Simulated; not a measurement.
A periodic structure is given below.

```xyz
10
Lattice="2.4592 0.0000 0.0000 -1.2296 2.1292 0.0000 0.0000 0.0000 29.6464" Properties=species:S:1:pos:R:3 pbc="T T T"
C     0.0000    0.3548    7.5000
C     0.0000    1.7744    7.5000
C     1.2296    0.3548   11.1616
C     1.2296    1.7744   11.1616
C     0.0000    0.3548   14.8232
C     0.0000    1.7744   14.8232
C     1.2296    0.3548   18.4848
C     1.2296    1.7744   18.4848
C     0.0000    0.3548   22.1464
C     0.0000    1.7744   22.1464
```

Describe what this structure looks like.

Answer. The element is carbon. The cell holds ten atoms. Each C has three C in a trigonal planar arrangement at 1.42 Å. The contacts within bonding distance build C layers parallel to (001).

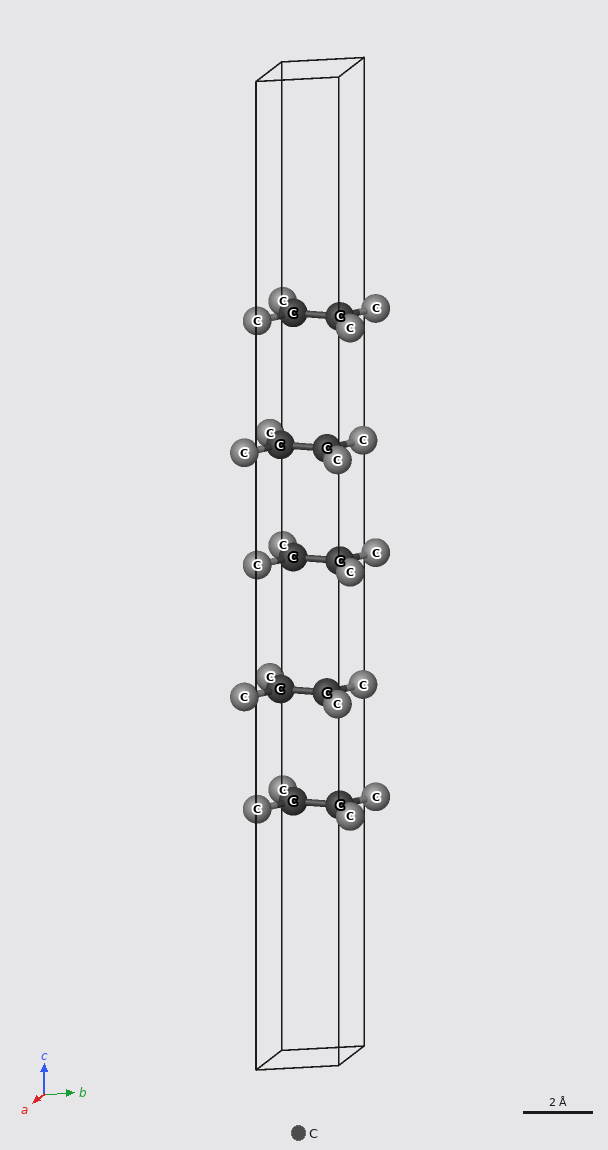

An orthographic ball-and-stick view of the structure, slightly off an axis. Thin lines show the simulation cell, with boundary atoms drawn in all their periodic places. Periodic images bonded to atoms of the box are shown as well, in fainter colours. Colours: carbon dark grey.

Origin of the cell: a structure based on an entry of the Materials Project, from which, or from its relaxed cell, a slab was cut. The atoms were relaxed in a fixed cell with DFT PBEsol, scalar-relativistic, plane waves, PAW.

Run time: the PBEsol relaxation behind this (10 atoms in its input) took 61 s (wall time) on one thread of Intel Xeon at 2.7 GHz, with a peak memory of 0.54 GiB. The command was `dft run input.yaml --threads 1 --pin off --max-ram 2560MiB --backend cpu --events-out ev --progress --plain --runs-dir out`. The host was shared, so the time is rough. The program was a development build.
